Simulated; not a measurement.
## Single-point calculation, with input and output: W

System: W (Fm-3m, 1 atom in the cell).
Method: DFT PBEsol, scalar-relativistic, plane waves, PAW, no spin polarisation.

The structure derives from an entry of the Crystallography Open Database.

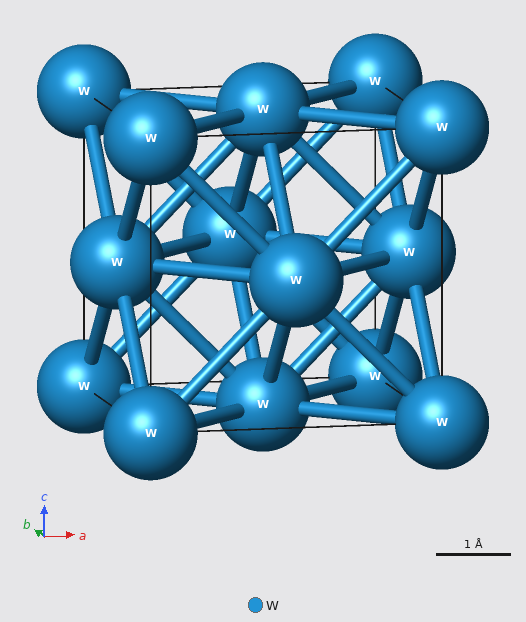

Figure 1. The structure as given in the input (ball-and-stick view of the cell 4 times as large as that of the calculation, set on its symmetry axes, seen slightly off an axis). An atom can appear more than once, as a periodic image. Near neighbours in the periodic cell (some may lie outside the picture): W has 12 W at 2.87 Å.

Key numbers:

| quantity | value |
| --- | --- |
| outcome | converged |
| space group (tolerance 0.01 Å) | Fm-3m (225) |
| electrons treated | 14 |
| free energy | −10256.0546 eV |
| Fermi energy | 20.571 eV |
| gap on the k-point mesh | none (metallic) |
| pressure | −12.21 GPa |
| largest force (length of the vector) | under 0.001 eV/Å |
| hardware | 2 threads of Intel Xeon (Sapphire Rapids), 32 GiB of memory available, shared host |
| peak memory | 0.32 GiB |

Remarks:

Spin–orbit coupling is left out, which matters for W. The cell is under a tension of 12.2 GPa at this level, so it is not at its volume of zero pressure.

Input:
```yaml
crystal:
  lattice:
    - [0.0, -2.03, -2.03]
    - [2.03, 0.0, -2.03]
    - [2.03, -2.03, 0.0]
  atoms:
    - { symbol: W, position: [0.0, 0.0, 0.0] }
basis:
  ecutwfc: 420
kpoints:
  mp_grid: { grid: [8, 8, 8] }
hamiltonian:
  xc: pbesol
scf:
  occupations: { method: gaussian, width: 0.1 }
output:
  forces: true
  stress: true
  eigenvalues: true
```

Launched with:
```bash
dft run input.yaml --threads 2 --pin off --max-ram 5120MiB --backend cpu --events-out ev --progress --plain --runs-dir out
```

Output:
```
Engine: dft, x86_64-unknown-linux-gnu
Pseudopotentials: kind: paw
Pseudopotential: W, paw, valence charge 14, recommended cutoff 420 eV (normal), W.paw
Functional definition: PBEsol
  exchange = pbesol_x
  correlation = pbesol_c
Crystal: 1 atoms, lattice volume = 16.731 Å³
Basis set: ecut = 420 eV, 331 PW (Γ), exchange–correlation on 40×40×40 points (8 copies of the dense FFT grid, shifted against one another)
Bands: 11, of which v1, the nominal top of the filled ones, is band 7 counted from 1 (6 counted from 0)
Symmetry: 48 space group operations
Space group: Fm-3m (ITA 225), of the structure as read, at distance tolerance 2.6e-5 Å
k-points: 29 of 512
Non-local potential: W, projectors of the file, l = 0: 3, l = 1: 2, l = 2: 2, l = 3: 1
PAW form: soft (Blöchl's): semilocal exchange-correlation on the pseudo side does not see the compensation charge
PAW frozen core: W, regenerated for the run's functional, and the local potential with it (the file was generated under x = pbe(κ = 0.804, μ = 0.2195149727645171), c = pbe(β = 0.06672455060314922))
PAW one-centre angular grid: W, 590 points (default); XC on 64 Gauss nodes
Initial density: superposition of atomic densities (neutral atoms: chi_scale 0, normalization atom), corrected by the library's trained network
Initial wavefunctions: pseudopotential atomic-orbital guess
Functional: x = pbesol(κ = 0.804, μ = 0.12345679012345678), c = pbesol(β = 0.046)
SCF iter   1: F=—  HF=-10256.054798 eV  |F-HF|=—  |Δ(HF+E_count)|=         —  Δρ=2.60e-3  dr2=4.13e-4  ethr=1.77e-3  ⟨swp⟩=5.0  Hψ=1725  notcnv=0
preconditioner: auto → none  [metal: Δε(μ)=0.060 eV  Ē_g=8.369 eV  σ=0.100 eV  W_gap=0.31  n_scr=0 (ndim 8)  ℏωp=22.2 eV  f_vac=0.000  D(μ)=1.72/eV (n_scr^D=14)]
SCF iter   2: F=—  HF=-10256.054549 eV  |F-HF|=—  |Δ(HF+E_count)|=   2.48e-4  Δρ=1.22e-3  dr2=8.62e-5  ethr=2.95e-6  ⟨swp⟩=2.1  Hψ=652  notcnv=0
SCF iter   3: F=—  HF=-10256.054569 eV  |F-HF|=—  |Δ(HF+E_count)|=   1.94e-5  Δρ=1.57e-4  dr2=2.32e-6  ethr=6.16e-7  ⟨swp⟩=2.0  Hψ=471  notcnv=0
SCF iter   4: F=—  HF=-10256.054568 eV  |F-HF|=—  |Δ(HF+E_count)|=   7.90e-7  Δρ=6.49e-5  dr2=2.75e-7  ethr=1.66e-8  ⟨swp⟩=3.0  Hψ=521  notcnv=0
iter 5 did not close the SCF: its close was put off for the readings that it lacked (scf_convergence_deferred on its scf_iter line)
SCF iter   5: F=-10256.054568 eV  HF=-10256.054568 eV  |F-HF|=3.46e-11  |Δ(HF+E_count)|=   1.77e-8  Δρ=4.01e-6  dr2=8.75e-10  ethr=1.96e-9  ⟨swp⟩=2.9  Hψ=527  notcnv=0
SCF iter   6: F=-10256.054568 eV  HF=-10256.054568 eV  |F-HF|=9.46e-11  |Δ(HF+E_count)|=  2.40e-10  Δρ=1.25e-6  dr2=1.23e-10  ethr=6.25e-12  ⟨swp⟩=2.0  Hψ=1001  notcnv=0
SCF 1 converged in 6 iterations: F = -10256.054568 eV  dr2 = 1.23e-10
  greatest PAW one-centre occupation: 1.000 electrons in one spin orbital (limit 2), on the W atom at site 0 (counted from 0), in its partial waves of l = 0
SCF converged after 6 iterations
Free energy (F): -10256.054568 eV
Harris-Foulkes:  -10256.054568 eV  (|F-HF|=9.46e-11)
Internal energy: -10256.045952 eV  (E = F + TS)
E sigma→0 (E₀):  -10256.050260 eV
Entropy (-TS):   -0.008616 eV (-8.616 meV/atom)
Fermi energy:    20.570836 eV
--- Per-component energies (eV) ---
  E_band       = -100.815948
  E_kinetic    = 447.952658
  E_local      = -639.655952  (includes V_loc(G=0)·N_el)
  E_nonlocal   = 3.150059
  E_hartree    = 225.995707
  E_xc         = -264.233170
  E_vxc        = -237.355766  (∫ρ·V_xc dr)
  E_paw        = -8435.881410  (= ΣΔE_a)
  E_vpaw       = -126.898042  (= ΣTr[D̂ρ^β])
  E_aug_tail   = -0.000055  (compensation charges beyond the density's cutoff)
  E_ewald      = -1593.595583
  E_core_change = 0.221792  (= ΣΔE_core)
  E_smearing   = -0.008616  (= −TS)
  E_closure    = 0.000000  (closes the sum)
  Σ components = -10256.054568   (vs F -10256.054568, Δ=0.00e0)
--- Forces (eV/Å), atoms counted from 1 ---
  atom   1  W      0.00000000    -0.00000000    -0.00000000
  max |Σ_I F_I| component: 5.55e-32 eV/Å
--- Stress (GPa, compression-positive) ---
      -12.213004       0.000000      -0.000000
        0.000000     -12.213004      -0.000000
        0.000000      -0.000000     -12.213004
  P = ⅓ Tr σ = -12.2130 GPa (-122.130 kbar)
--- Band table (eV; the first three rows and the last of 29) ---
  k-point 0: bands = ["-52.9761", "-16.6577", "-16.6577", "-16.6577", "11.7549", "20.0914", "20.0914", "20.0914", "23.1237", "23.1237", "33.4340"]
  k-point 1: bands = ["-52.9618", "-16.8251", "-16.6793", "-16.6793", "12.4052", "19.6449", "20.3665", "20.3665", "22.9095", "22.9095", "34.6236"]
  k-point 2: bands = ["-52.9272", "-17.2153", "-16.7311", "-16.7311", "13.9422", "19.1203", "20.5189", "20.5189", "23.2233", "23.2233", "33.6056"]
  k-point 28: bands = ["-52.8454", "-17.3669", "-17.3669", "-17.0646", "17.0026", "18.6702", "18.6702", "21.8822", "26.2708", "30.5443", "31.1469"]
```

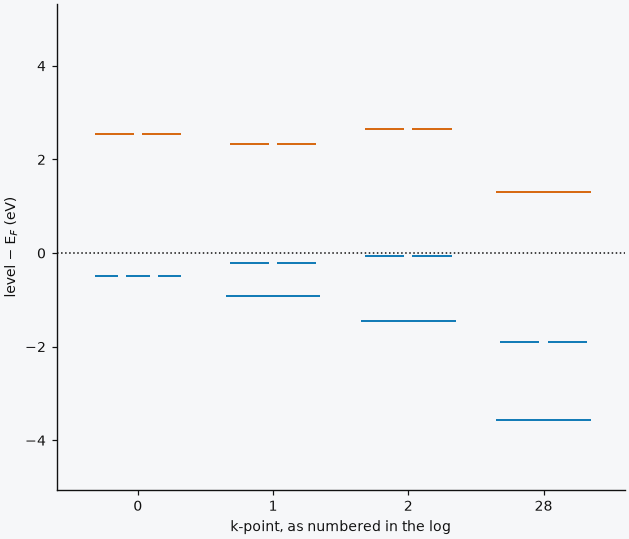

Figure 2. Kohn–Sham levels near the Fermi level (dotted) at the few k-points that the log prints; levels within 0.02 eV of each other stand side by side. The system is metallic on the full mesh.
